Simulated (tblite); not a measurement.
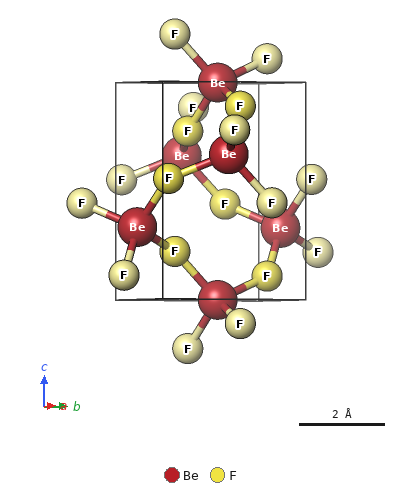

The structure as given in the input (ball-and-stick view of the cell of the calculation, seen at an oblique angle; neighbours outside the cell are drawn fainter). An atom can appear more than once, as a periodic image. Near neighbours in the periodic cell (some may lie outside the picture): Be has 4 F at 1.55 Å; F has 2 Be at 1.55 Å.

## Single-point calculation of BeF2

BeF2 (P3₁21, 9 atoms in the cell), computed with GFN1-xTB tight binding on a periodic cluster of cells at the zone centre (tblite 0.8.0).

The structure derives from an entry of the Crystallography Open Database. The geometry comes from this level: r2SCAN.

Input file:
```python
import json
from ase import Atoms
from ase.build import make_supercell
from ase.units import Bohr, GPa, Hartree
from tblite.interface import Calculator

atoms = Atoms(['Be', 'Be', 'Be', 'F', 'F', 'F', 'F', 'F', 'F'],
              cell=[[4.67960829, 0.0, 0.0], [-2.33980415, 4.05265966, 0.0], [0.0, 0.0, 5.13848635]],
              scaled_positions=[[0.463044729, 0.0, 0.333333333], [0.0, 0.463044729, 0.666666667], [0.536955271, 0.536955271, 0.0], [0.41261784, 0.278768681, 0.222670969], [0.721231319, 0.133849159, 0.556004302], [0.866150841, 0.58738216, 0.889337636], [0.278768681, 0.41261784, 0.777329031], [0.133849159, 0.721231319, 0.443995698], [0.58738216, 0.866150841, 0.110662364]],
              pbc=True)
cluster = make_supercell(atoms, [[2, 0, 0], [0, 2, 0], [0, 0, 2]])
calc = Calculator('GFN1-xTB', cluster.numbers, cluster.positions / Bohr, lattice=cluster.cell[:] / Bohr, periodic=cluster.pbc)
calc.set('temperature', 0.02 / Hartree)
calc.set('max-iter', 150)
res = calc.singlepoint()
levels = res.get('orbital-energies') * Hartree
nv = round(res.get('orbital-occupations').sum() / 2)
cells = len(cluster) // len(atoms)
out = {'energy_per_cell': res.get('energy') * Hartree / cells, 'homo': levels[nv - 1], 'lumo': levels[nv],
       'stress': (-res.get('virial') * Hartree / cluster.get_volume() / GPa).tolist(), 'charges': res.get('charges')[:len(atoms)].tolist(), 'electrons': 2 * nv / cells}
json.dump(out, open('results.json', 'w'))
for key, value in out.items():
    print(key, value)
```

Run on 1 thread of Arm Neoverse V1, 24 GiB of memory available, shared host.

Launch command:
```bash
python run.py
```

Log:
```
------------------------------------------------------------
  cycle        total energy    energy error   density error
------------------------------------------------------------
      1     -262.6132781047  -2.6304099E+02   9.4409712E-01
      2     -267.3774665346  -4.7641884E+00   5.3786019E-01
      3     -267.4158639694  -3.8397435E-02   2.1939653E-01
      4     -267.4281158364  -1.2251867E-02   4.6130628E-02
      5     -267.4678164309  -3.9700595E-02   9.4790231E-03
      6     -267.4695820034  -1.7655725E-03   1.7184206E-03
      7     -267.4696193317  -3.7328363E-05   1.1038539E-03
      8     -267.4696441617  -2.4829960E-05   6.4275251E-05
      9     -267.4696442451  -8.3354848E-08   3.9496471E-07
------------------------------------------------------------

 total:                                   2.437 sec
energy_per_cell -909.7774674190679
homo -18.236628464680944
lumo -14.221540683803017
stress [[5.478405548562676, -0.0025085324127495233, -7.090640502000788e-06], [-0.0025085324127492033, 5.47551720326949, -1.3993351533705404e-05], [-7.090640501506074e-06, -1.3993351533508247e-05, 4.937826284856788]]
charges [0.6148236764908266, 0.6148222512572317, 0.6148184897596953, -0.307411587005026, -0.30741053003364427, -0.30740876363630276, -0.30741019150416093, -0.3074105621031269, -0.30741009730753244]
electrons 48.0
```

Summary:

- outcome: converged
- space group (tolerance 0.01 Å): P3₁21 (152)
- electrons treated: 48
- total energy: −909.7775 eV
- band gap: 4.02 eV
- pressure: 5.30 GPa
- wall time: 3.2 s
- peak memory: 0.1 GiB
